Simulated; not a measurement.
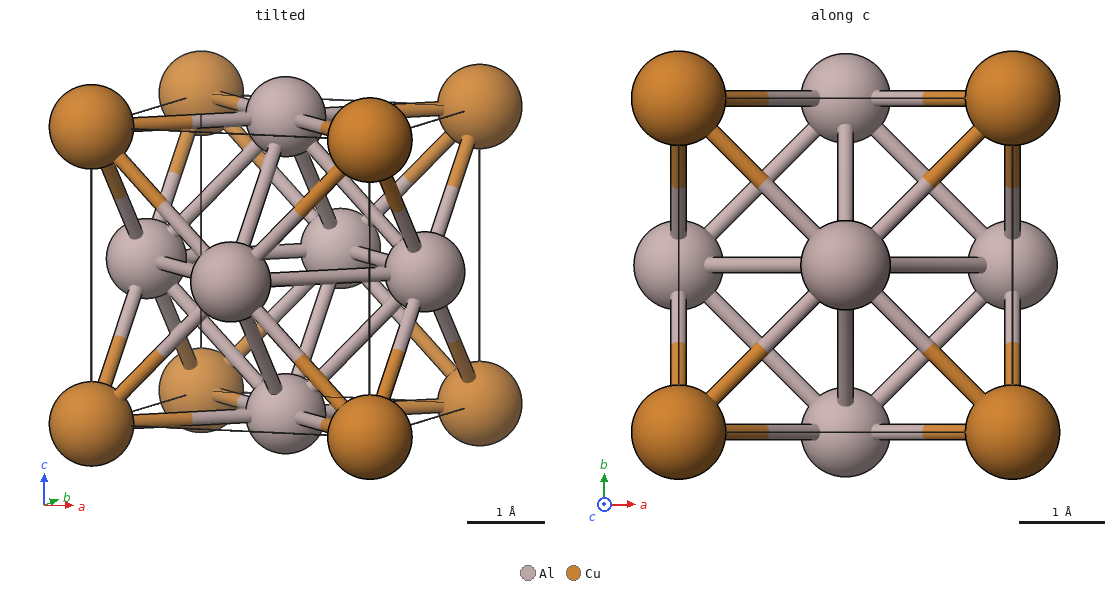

Drawn in the ball-and-stick manner and seen slightly off an axis and along the c axis. The edges of the conventional unit cell are marked. Cell: a = 3.93 Å, b = 3.93 Å, c = 3.93 Å, α = 90.00°, β = 90.00°, γ = 90.00°.

Origin of the cell: a structure listed in the Materials Project. Earlier steps of the study may have refined or changed the cell and positions. A calculation with the program used it as input.

Q: Notes on the structure:

A: The solid is Al3Cu. Space group: Pm-3m (No. 221). Lattice: primitive cubic. The prototype is Cu₃Au (L1₂) type. With Z = 1, the cell contains 3 Al, 1 Cu. Al is linked to eight Al and four Cu in a cuboctahedral arrangement (about 2.8 Å to Al, 2.8 Å to Cu). Cu is linked to twelve Al in a cuboctahedral arrangement at about 2.8 Å. The bonds build a three-dimensional framework.

Results below were computed with DFT r2SCAN, scalar-relativistic, plane waves, PAW; the settings were plane waves to 500 eV, 12×12×12 k-points, Gaussian smearing of 0.1 eV, no spin polarisation.

Q: How large a gap does the method give, if there is one?

A: No gap: in this calculation bands cross the Fermi level.

Q: State the Bader charges by element.

A: Al +0.28 e; Cu -0.85 e.

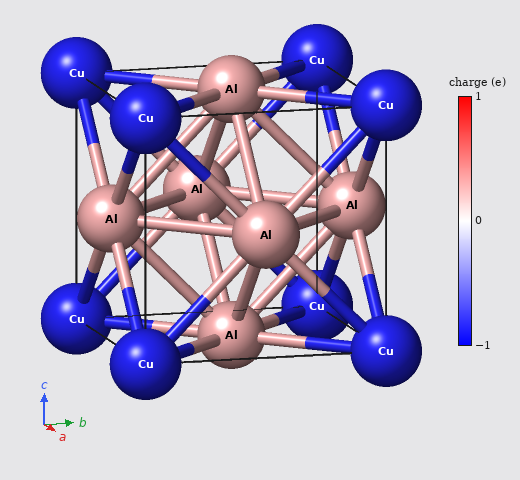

The atoms coloured by those charges. The run's cell of 4 atoms is drawn.

Q: Has the structure come to rest?

A: No. All forces vanish to within 0.01 eV/Å. The pressure is -3.0 GPa, so the cell would contract.

The r2SCAN single point behind this (4 atoms in its input) took 66 s of wall time on one thread of Arm Neoverse V1, with a peak memory of 0.55 GiB. Command: `dft run input.yaml --threads 1 --pin off --max-ram 2560MiB --backend cpu --events-out ev --progress --plain --runs-dir out`. The host was shared, so the time is rough. The program was a development build.
